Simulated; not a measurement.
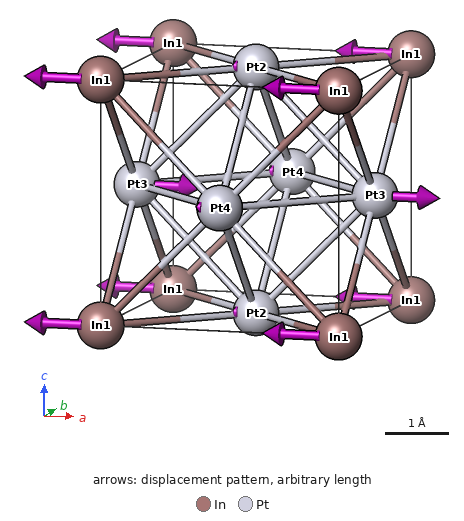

One vibrational mode of crystalline InPt3 at the zone centre. Displacements are drawn as purple arrows; their common scale and sign are arbitrary. A ball-and-stick model of the cell of the calculation, seen slightly off an axis.

Theory: DFT PBEsol, scalar-relativistic, plane waves, PAW.

Input
```yaml
crystal:
  lattice:
    - [3.994966016, 0.0, 0.0]
    - [0.0, 3.994966016, 0.0]
    - [0.0, 0.0, 3.994966016]
  atoms:
    - { symbol: In, position: [0.0, 0.0, 0.0] }
    - { symbol: Pt, position: [0.5, 0.5, 0.0] }
    - { symbol: Pt, position: [0.0, 0.5, 0.5] }
    - { symbol: Pt, position: [0.5, 0.0, 0.5] }
basis:
  ecutwfc: 420
kpoints:
  mp_grid: { grid: [10, 10, 10] }
hamiltonian:
  xc: pbesol
scf:
  occupations: { method: fermi_dirac, width: 0.15 }
output:
  eigenvalues: true
phonons:
  method: dfpt
  eigenvectors: true
```

Command:
```bash
dft run input.yaml --threads 1 --pin off --max-ram 3072MiB --backend cpu --events-out ev --progress --plain --runs-dir out
```

The frequencies depend somewhat on the k-mesh and the smearing.

**Describe the mode and give its frequency.**

This is the T₁u mode (triply degenerate; one member of the set is drawn) at 116 cm⁻¹, optical level 2 of 3, counted from below, infrared-active by symmetry. All motion is along a; the kinetic energy is shared as Pt 54 %, In 46 %. In this calculation the crystal has no gap, so free carriers would screen its infrared response.

Time and hardware: a run of the PBEsol phonon calculation behind this took 4.3 min (wall time) on one thread of Arm Neoverse V1, with a peak memory of 1.8 GiB. The host was shared with other jobs. The program was a development build.
